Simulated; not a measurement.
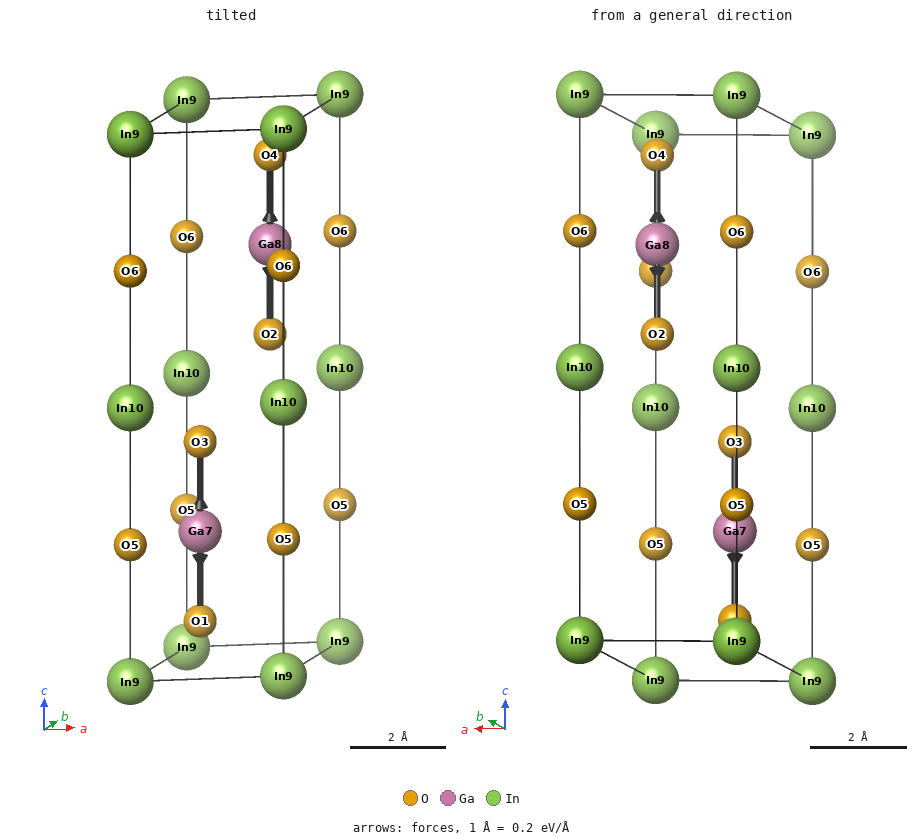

This spheres-only model is shown slightly off an axis and from a general direction. The lines enclose the simulation cell; boundary atoms appear with their images. The arrows are the computed forces on the atoms.

System: InGaO₃. Calculation details: unnamed code, DFT, PAW plane waves, PBE; plane waves up to 420 eV, a 9×9×3 grid in reciprocal space, Fermi-Dirac smearing of 0.1 eV, no spin polarisation.

> Are the atoms in equilibrium?

No. The atoms still feel forces of up to about 0.49 eV/Å, far above a usual threshold of 0.01 to 0.03 eV/Å.

> On which atom is the force largest?

O1, O2, O3 and O4, about 0.49 eV/Å.

Provenance: a structure as deposited in the Crystallography Open Database, scaled to 97.4 % of the listed volume; not relaxed. It was the input of a calculation with the program.

The run behind this (10 atoms in its input) needed 90 s on one thread (processor not recorded). The program was a development build.
